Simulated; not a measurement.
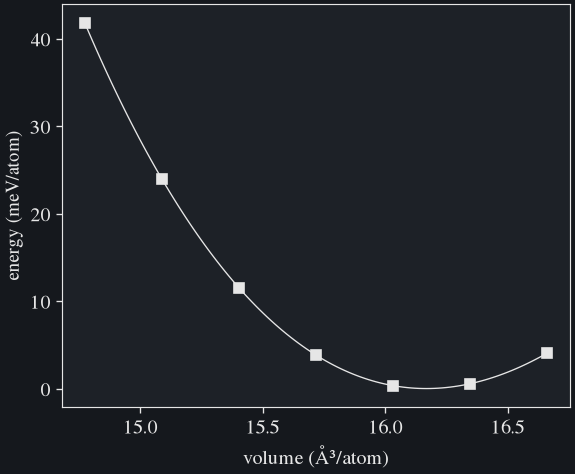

The picture above shows the energy against volume for ZnAg, space group Pm-3m (No. 221).

The given structure:
```
Ag Zn
1.0
     3.15600    0.00000    0.00000
     0.00000    3.15600    0.00000
     0.00000    0.00000    3.15600
Ag Zn
1 1
Direct
  0.00000 0.00000 0.00000
  0.50000 0.50000 0.50000
```

Computed with an electronic-structure code: plane-wave DFT, no spin polarisation; energies at scaled volumes of the given cell, shape and fractions fixed, counted from the fit's minimum, third-order Birch-Murnaghan fit. Level: PBE.

| setting | value |
| --- | --- |
| k mesh | 8×8×8 |
| occupations | Fermi–Dirac |
| smearing width | 0.05 eV |
| potentials | built-in PAW |
| wave cutoff | 420 eV |
| density cutoff | 1680 eV |

This calculation gives: equilibrium volume 16.17 Å³/atom and bulk modulus 92.1 GPa.

Now Ag is replaced by Y on all its sites, which gives YZn in the same structure. Predict the effect.

The equilibrium volume rises from 16.17 to 22.94 Å³/atom (+42 %) and the bulk modulus falls from 92.1 to 60.7 GPa (−34 %).

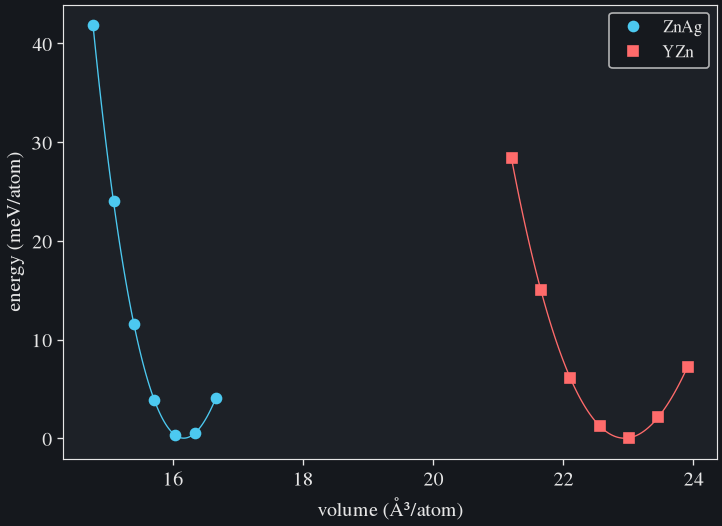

The two results together.

V0 and the bulk modulus come from third-order Birch–Murnaghan fits.

Cost: of two timed runs behind this (PBE equation of state; inputs of 2 atoms), the shorter took 6.1 s of wall time and the longer 6.4 s, on 2 threads of Arm Neoverse V1. The hosts were shared, so the times are rough. The program was a development build.
